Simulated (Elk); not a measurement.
Structure data:

```yaml
crystal:
  lattice:
    - [5.55150, 0.00000, 0.00000]
    - [0.00000, 5.55150, 0.00000]
    - [0.00000, 0.00000, 5.55150]
  atoms:
    - { symbol: Yb, position: [0.50000, 0.00000, 0.00000] }
    - { symbol: P, position: [0.00000, 0.00000, 0.00000] }
    - { symbol: Yb, position: [0.50000, 0.50000, 0.50000] }
    - { symbol: P, position: [0.00000, 0.50000, 0.50000] }
    - { symbol: Yb, position: [0.00000, 0.00000, 0.50000] }
    - { symbol: P, position: [0.50000, 0.00000, 0.50000] }
    - { symbol: Yb, position: [0.00000, 0.50000, 0.00000] }
    - { symbol: P, position: [0.50000, 0.50000, 0.00000] }
```

Q: Give a crystallographic description of this input.

A: The structure is one of YbP. The symmetry is that of Fm-3m (No. 225), on a face-centred cubic lattice. This arrangement goes by the name rock salt (NaCl type). Atoms per cell: 8 (4 Yb, 4 P). Each Yb has six P in an octahedral arrangement at 2.78 Å. P is coordinated by six Yb in an octahedral arrangement at 2.78 Å. The bonds build a three-dimensional framework.

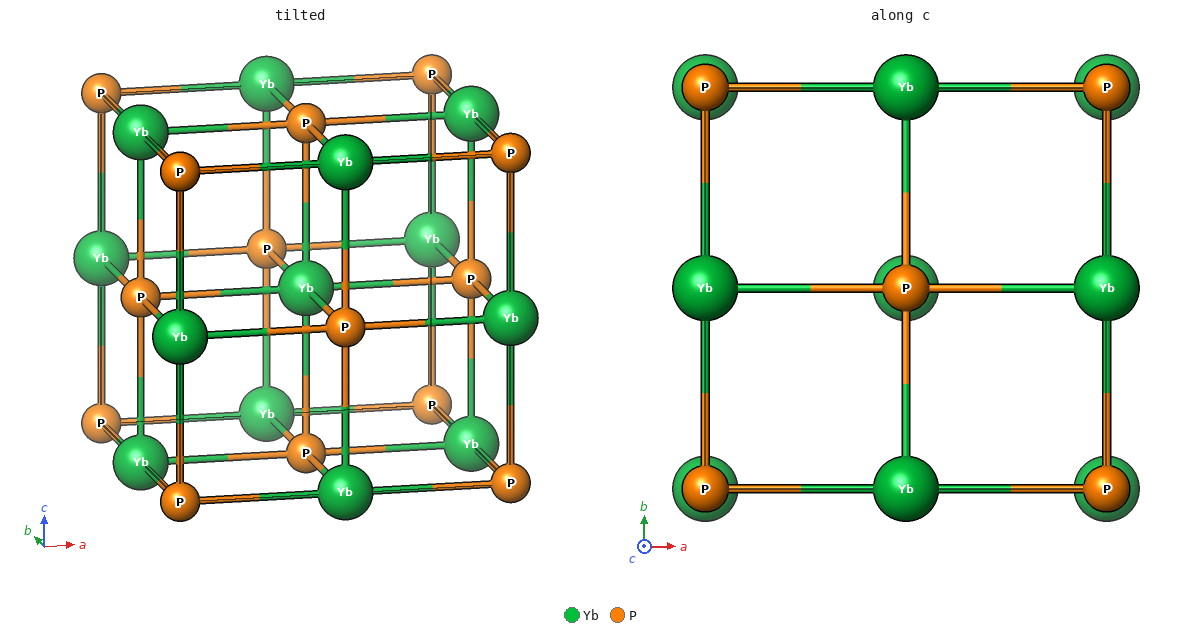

Ball-and-stick representation of a periodic structure, projected slightly off an axis and along the c axis. The edges of the conventional unit cell are marked.

The initial geometry was a structure as deposited in the Crystallography Open Database. Earlier steps of the study may have refined or changed the cell and positions. It went into a calculation with Elk.

Time and hardware: the Elk run behind this (2 atoms in its input) took 7.6 min of wall time on one thread (processor not recorded).
